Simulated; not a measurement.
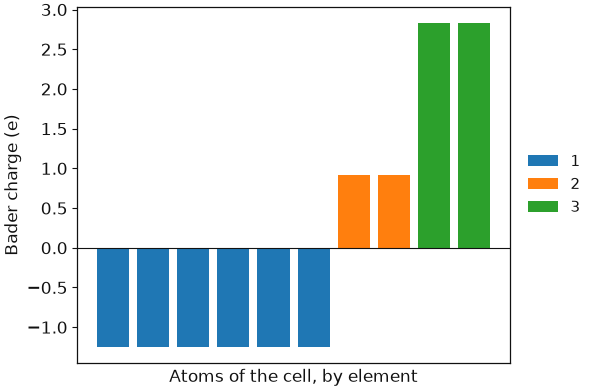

Bader charges of the atoms (positive: electrons lost).

System: LiNbO$_{3}$, space group R-3 (No. 148), 10 atoms in the cell, a database entry, rescaled; a = 5.62 Å, b = 5.62 Å, c = 5.62 Å, α = 54.90°, β = 54.90°, γ = 54.90°.

Method: DFT with r2SCAN, PAW plane waves, no spin polarisation, 6×6×6 k mesh, 500 eV cutoff.

Which number is which element?

Answer. 1 is O; 2 is Li; 3 is Nb. The Bader charges are Nb +2.83 e, Li +0.92 e and O −1.25 e.

The atoms aren't at rest in this cell (largest force 1.1 eV/Å), so the relaxed material can differ. The cell is at 5 GPa in this functional.

Cost: the run behind this (10 atoms in its input) took 98 s on one thread (processor not recorded). The program was a development build.
